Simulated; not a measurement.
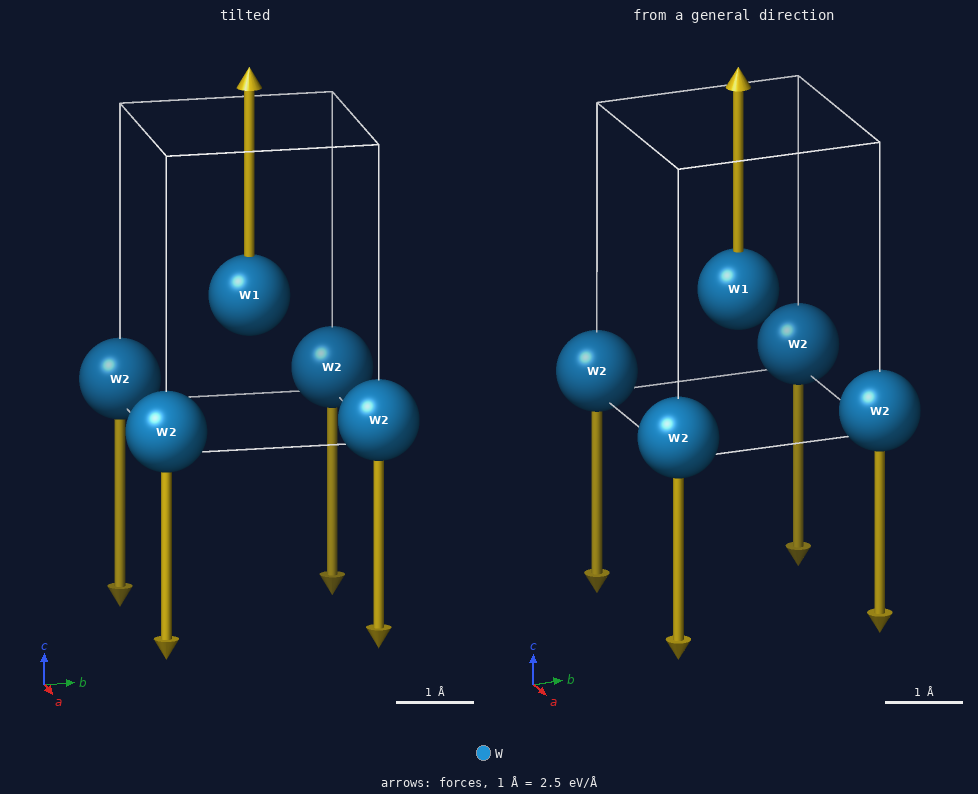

View slightly off an axis and from a general direction, drawn as a spheres-only model. Thin lines show the simulation cell, with boundary atoms drawn in all their periodic places. The arrows are the computed forces on the atoms.

System: W. Theory: DFT r2SCAN, scalar-relativistic, plane waves, PAW. Numerical settings: E_cut = 500 eV, a 22×22×16 sampling of the Brillouin zone, Gaussian smearing of 0.15 eV, no spin polarisation.

Q: Is the structure at rest?

A: No. The atoms still feel forces of up to about 6.5 eV/Å, far above a usual threshold of 0.01 to 0.03 eV/Å.

Q: On which atom is the force largest?

A: W1 and W2, about 6.5 eV/Å.

The structure comes from a structure as deposited in the Crystallography Open Database. The cell was then strained or its atoms displaced on purpose. It went into a calculation with the program.

Time and hardware: the r2SCAN single point behind this (2 atoms in its input) took 13 s of wall time on 2 threads of virtual AMD Turin (Zen 5), with a peak memory of 0.78 GiB. The host was shared, and the program was a development build.
